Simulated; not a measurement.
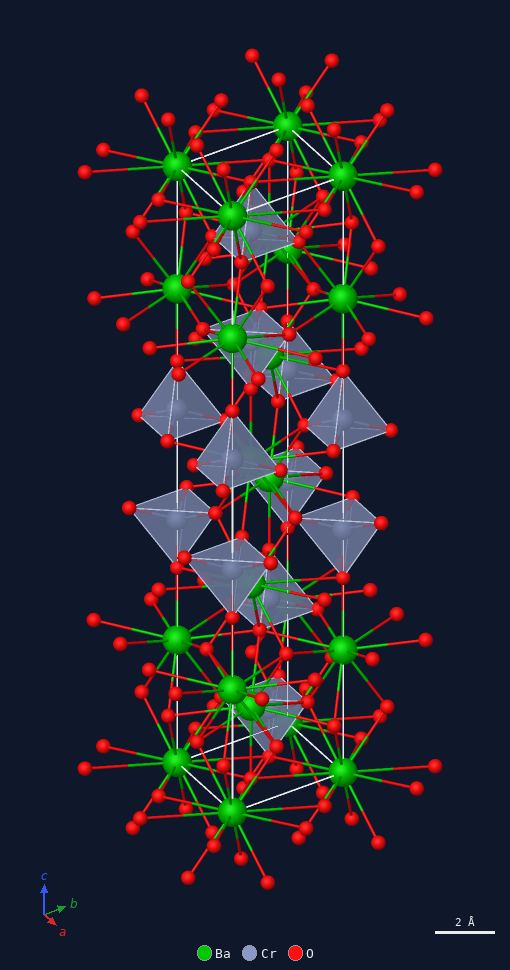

An orthographic polyhedral view of the structure, slightly off an axis. Thin lines show the conventional unit cell, with boundary atoms drawn in all their periodic places. Some neighbours outside the box are added.

Treated as bonds: Ba–O up to 3.42 Å, Cr–O up to 2.31 Å (cut-off distances).

The composition is Ba$_{3}$Cr$_{2}$O$_{8}$.

Question: Which atoms are bonded to O?

Answer: Four Ba and one Cr (about 2.6 to 3.3 Å to Ba, 1.7 to 1.8 Å to Cr).

Question: What is the coordination of Cr?

Answer: Each Cr has four O in a tetrahedral arrangement at about 1.7 to 1.8 Å.

Question: Describe the connectivity.

Answer: With all bonds counted the structure is a three-dimensional framework. Leaving out the bonds to Ba, what remains is separate CrO4 groups.

The geometry is that of a structure as deposited in the Crystallography Open Database, scaled to 101.4 % of the listed volume, without relaxation. The program was used for an electronic-structure calculation on it.

At this level of theory the cell isn't at rest (stretched, at -7 GPa and force components up to 3.3 eV/Å), so its distances can differ from those at equilibrium, the more so the softer the solid.

The run behind this (13 atoms in its input) needed 3.2 min of wall time on one thread (processor not recorded). The program was a development build.
